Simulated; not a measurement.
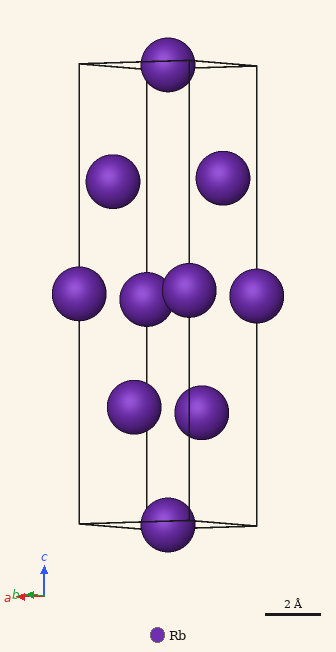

The starting point is a symmetric starting cell of Rb. The picture is a spheres-only view of the conventional cell (2 times the calculation's cell), seen from a free direction. Lengths and directions refer to the drawn axes.

These are results of DFT PBE, scalar-relativistic, plane waves, PAW, not measurements. Set-up: plane-wave cutoff 420 eV; k-point mesh 12 × 12 × 12; occupations gaussian; smearing width 0.1 eV; no spin polarisation.

Now this is done to it. The cell is strained by +2.5 % along c and −3.5 % across it (volume −4.6 %), the atoms keeping their fractional coordinates. No relaxation follows. The starting cell wasn't computed here and needn't be at equilibrium, so the pressure needn't be due to the change alone.

Input file:
```yaml
crystal:
  lattice:
    - [-2.295533101, 2.295533101, 8.7002066315]
    - [2.295533101, -2.295533101, 8.7002066315]
    - [2.295533101, 2.295533101, -8.7002066315]
  atoms:
    - { symbol: Rb, position: [0.25, 0.75, 0.5] }
    - { symbol: Rb, position: [0.5, 0.5, 0.0] }
basis:
  ecutwfc: 420
kpoints:
  mp_grid: { grid: [12, 12, 12] }
hamiltonian:
  xc: pbe
scf:
  occupations: { method: gaussian, width: 0.1 }
output:
  forces: true
  stress: true
  eigenvalues: true
```

Command:
```bash
dft run input.yaml --threads 1 --pin off --max-ram 1331MiB --backend cpu --events-out ev --progress --plain --runs-dir out
```

**Predict the response.**

The pressure is 0.1 GPa (not all of it need come from the change, since the unchanged cell can be under pressure at this level too). The principal stresses (compression positive) are 0.0 GPa along c and 0.2 GPa across it. All forces vanish by symmetry. Some distances before and after: Rb–Rb 4.758 → 4.591 Å, Rb–Rb 4.866 → 4.919 Å. The space group stays I4_1/amd (No. 141).

The changed structure in the same view:

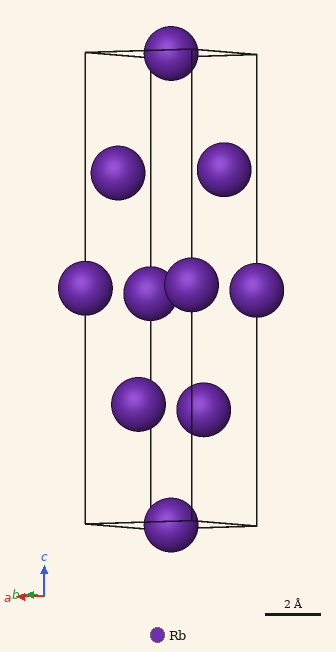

The PBE single point behind this (2 atoms in its input) took 13 s (wall time) on one thread (processor not recorded). The program was a development build.
